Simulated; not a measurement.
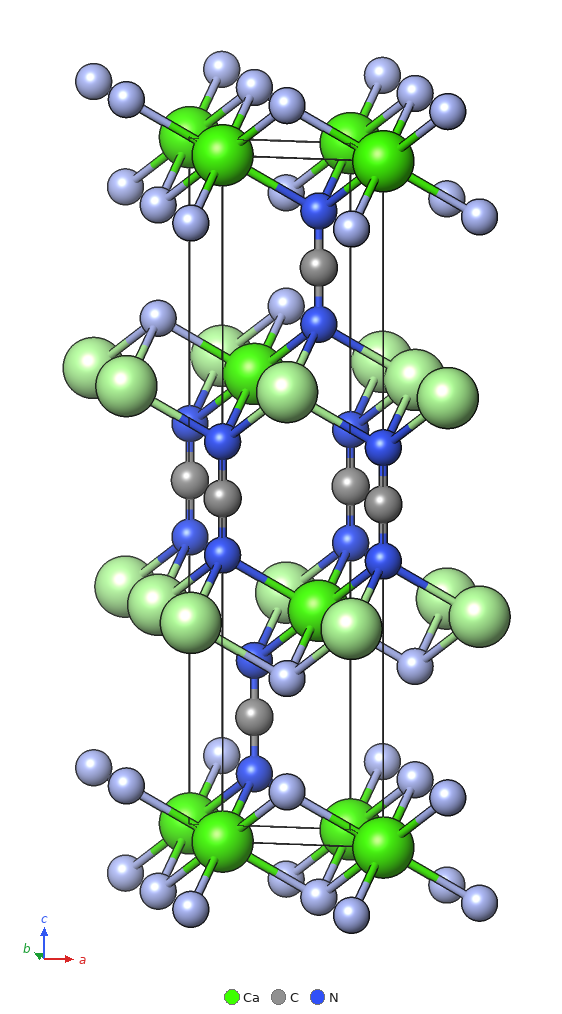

The image is a ball-and-stick drawing of a crystal, viewed slightly off an axis. The conventional unit cell is drawn as a box. Atoms just outside the outline that bond to atoms inside are added, in fainter colours. Cell: a = 3.681 Å, b = 3.681 Å, c = 14.959 Å, α = 90.00°, β = 90.00°, γ = 120.00°.

Describe the crystal.

Composition: CaCN2. The symmetry is that of R-3m (No. 166), on a rhombohedral (trigonal R) lattice. It belongs to the family called delafossite (3R) type. Counting shared atoms by their share gives 3 Ca, 3 C, 6 N, or 12 atoms. The neighbours of Ca are six N in a distorted octahedral arrangement at about 2.5 Å. C is linked to two N in a linear arrangement at about 1.2 Å. Around each N lie three Ca and one C in a distorted tetrahedral arrangement (about 2.5 Å to Ca, 1.2 Å to C). With all bonds counted the structure is a three-dimensional framework. Leaving out the bonds to Ca, what remains is separate CN2 groups.

The cell started as a structure as deposited in the Crystallography Open Database. Earlier steps of the study may have refined or changed the cell and positions. It went into a calculation with the program.

Run time: the run behind this (4 atoms in its input) needed 89 s of wall time on one thread of Arm Neoverse V2. Command: `dft run input.yaml --threads 1 --pin off --max-ram 2560MiB --backend cpu --events-out ev --progress --plain --runs-dir out`. The host was shared, and the program was a development build.
